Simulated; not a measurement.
## Electronic structure of Mo6Se13 (cell charge −3, with a compensating background) (cell with a defect) in real space

```
CELL_PARAMETERS angstrom
-4.98144 4.79339 -7.49575
6.64192 1.91736 -7.49575
-1.66048 -6.71075 -7.49575
ATOMIC_POSITIONS crystal
Mo 0.87296 0.95228 0.17459
Mo 0.41381 0.55920 0.02681
Mo 0.17510 0.87841 0.94591
Mo 0.71744 0.48629 0.79622
Mo 0.02074 0.41142 0.56766
Mo 0.64238 0.25590 0.10168
Mo 0.94783 0.18084 0.87128
Mo 0.48379 0.79468 0.72094
Mo 0.25622 0.10555 0.63763
Mo 0.79207 0.71356 0.49379
Mo 0.33995 0.33053 0.32894
Mo 0.56709 0.02225 0.41007
Se 0.36162 0.90009 0.51547
Se 0.13078 0.21379 0.43475
Se 0.67533 0.81936 0.28463
Se 0.44222 0.12668 0.20714
Se 0.97695 0.74942 0.05183
Se 0.28090 0.66924 0.82918
Se 0.89799 0.51541 0.36481
Se 0.21096 0.43645 0.13080
Se 0.74622 0.05458 0.97508
Se 0.51612 0.35970 0.90007
Se 0.05329 0.98068 0.74206
Se 0.58822 0.59175 0.59607
Se 0.82124 0.28468 0.66997
Se 0.50973 0.04819 0.66357
Se 0.27774 0.36047 0.58157
Se 0.82201 0.96619 0.43159
Se 0.59112 0.27568 0.35629
Se 0.12481 0.89704 0.19932
Se 0.42773 0.81620 0.97586
Se 0.04547 0.66327 0.51242
Se 0.35858 0.58393 0.27865
Se 0.89564 0.20399 0.12448
Se 0.66553 0.50910 0.04949
Se 0.20245 0.12958 0.89107
Se 0.73722 0.74091 0.74496
Se 0.97063 0.43410 0.81937
```

Spin-polarised.

All numbers below come from an electronic-structure code, DFT PBE, scalar-relativistic, plane waves, PAW.

In a PAW calculation such maps are meaningful between the atoms, not at the nuclei.

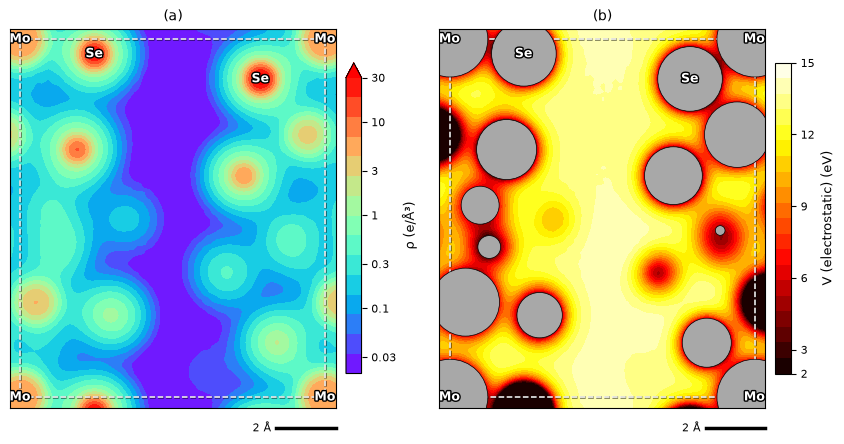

Figure 1. (a) valence pseudo-density; (b) electrostatic potential (local pseudopotential plus Hartree) felt by an electron on the (011) plane of the calculation cell. Grey discs cover the atomic cores in the potential map.

### What does the map show?

The plane passes through Mo and Se nuclei. Atoms just off the plane (Mo, 0.6 Å away and Se, 0.4 Å away) can leave unmarked features too. Mo–Se (2.53 Å): ρ at the midpoint is about 0.52 e/Å³. The density dies away to nearly zero in the voids. Outside the cores the potential energy rises away from the atoms and is highest about 2.0 Å from the nearest atoms; its zero is arbitrary.

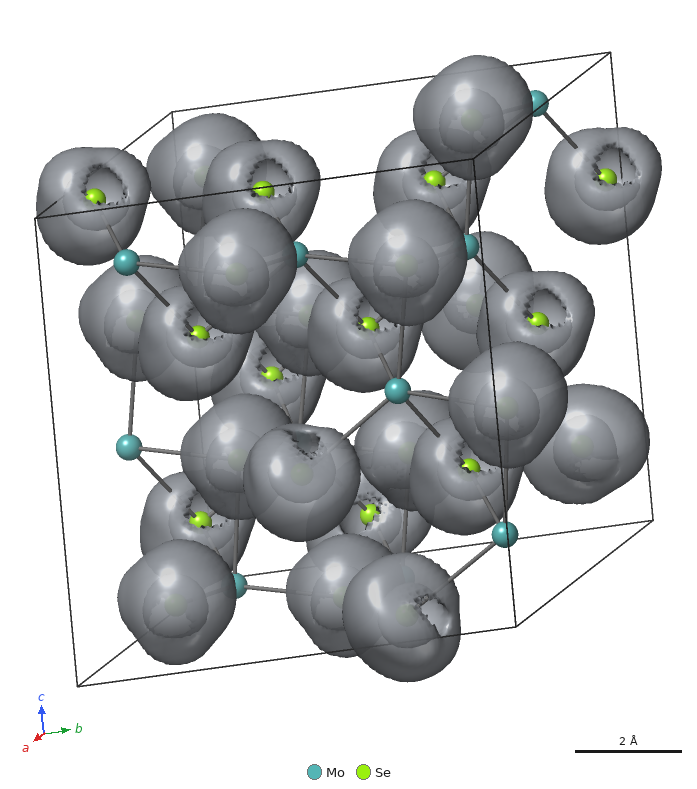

Figure 2. Isosurface of the electron localisation function at 0.7 (grey), seen slightly off an axis. Core shells and regions of very low density are left out. Sticks mark near contacts.

### Describe the localisation domains.

At this value the surface marks out 26 regions wrapped around Se (the valence shell of each), counted in one cell of 38 atoms. Regions shared between cells count once.


Mo–Se (2.52 Å): the ELF is about 0.50 at the midpoint.

Cost: the PBE relaxation behind this (38 atoms in its input) needed 4.2 min of wall time on 4 threads of Intel Xeon 6975P-C (Granite Rapids), with a peak memory of 5.8 GiB. The command was `dft run input.yaml --threads 4 --pin off --max-ram 10240MiB --backend cpu --events-out ev --progress --plain --runs-dir out`. The host was shared, so the time is rough. The program was a development build.
